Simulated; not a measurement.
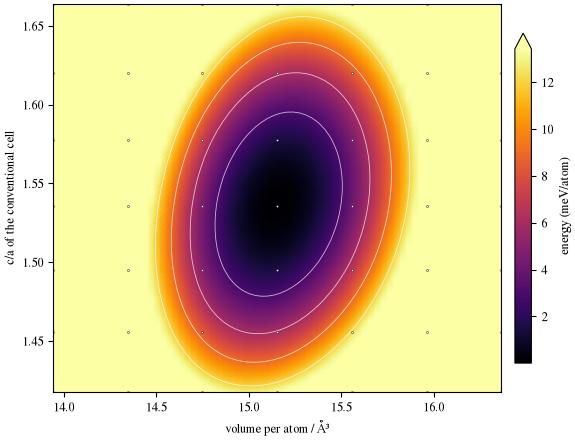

Bi₂O₃ (P-3m1, No. 164; 5 atoms in the cell). The energy is mapped over volume and the cell's shape. First axis: volume per atom. Second axis: c/a of the conventional cell. Relaxed at each point: the atoms inside the fixed cell. Grid: 7 × 7 points. Points are written as (first, second). Energies are in meV/atom, from the lowest grid point. These are results of DFT PBEsol, scalar-relativistic, plane waves, PAW, not measurements. Settings: cutoff 520 eV, k-mesh 9×9×6 in the order of the run's cell vectors, gaussian smearing 0.05 eV, no spin polarisation.

The picture shows a smooth colour map with a few white contour lines, dots at the grid points, one colour for all values above the top of the scale. Between grid points the surface is interpolated.

Q: Estimate the position of the minimum and the force constants in these coordinates.

A: The interpolated minimum is at volume per atom ≈ 15.15 Å³, c/a of the conventional cell ≈ 1.536. The curvatures there are about 0.27 eV/(Å³)² and 9.2 eV, with a cross term of about −0.33 eV/Å³ (per cell of 5 atoms). Round the minimum the valley is somewhat tilted: raising volume per atom shifts the best value of c/a of the conventional cell upwards (coupling k₁₂/√(k₁₁k₂₂) about −0.2).

The run behind this (5 atoms in its input) took 18 min (wall time) on one thread of Intel Xeon 6975P-C (Granite Rapids). The command was `dft run input.yaml --threads 1 --pin off --max-ram 2048MiB --backend cpu --events-out ev --progress --plain --runs-dir out`. The host was shared with other jobs. The program was a development build.
